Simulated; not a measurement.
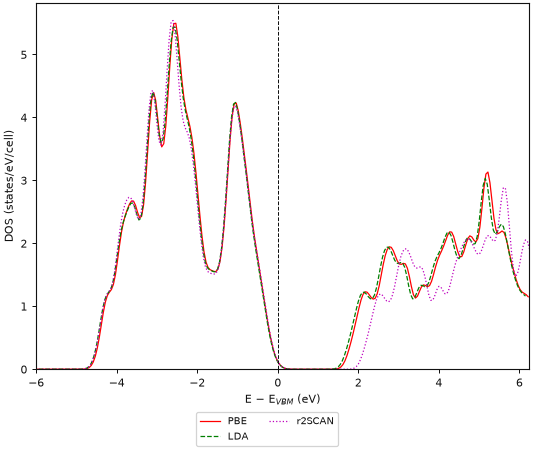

Total densities of states of Li$_{2}$ZrN$_{2}$, space group P-3m1 (No. 164), 5 atoms in the cell, by three methods on the same cell. The curves are built from the levels of the k mesh with Gaussians 0.3 eV wide, which also blur the band edges. Each is counted from its own valence-band top.

What changes from one method to the other?

PBE gives a gap of 1.74 eV, LDA gives a gap of 1.67 eV and r2SCAN gives a gap of 2.12 eV.

Settings. PBE: DFT, PBE, plane waves, PAW, no spin polarisation, 12×12×6 k mesh, 420 eV cutoff, Fermi-Dirac smearing of 0.02 eV. LDA: DFT, LDA, plane waves, PAW, no spin polarisation, 12×12×6 k mesh, 420 eV cutoff. r2SCAN: DFT, r2SCAN, plane waves, PAW, no spin polarisation, 12×12×6 k mesh, 500 eV cutoff.

Time and hardware: 3 timed runs behind this (inputs of 5 atoms) took 0.72 to 1.5 s of wall time each, on 4 threads of AMD EPYC 9R45 (Zen 5). The hosts were shared with other jobs. The program was a development build.
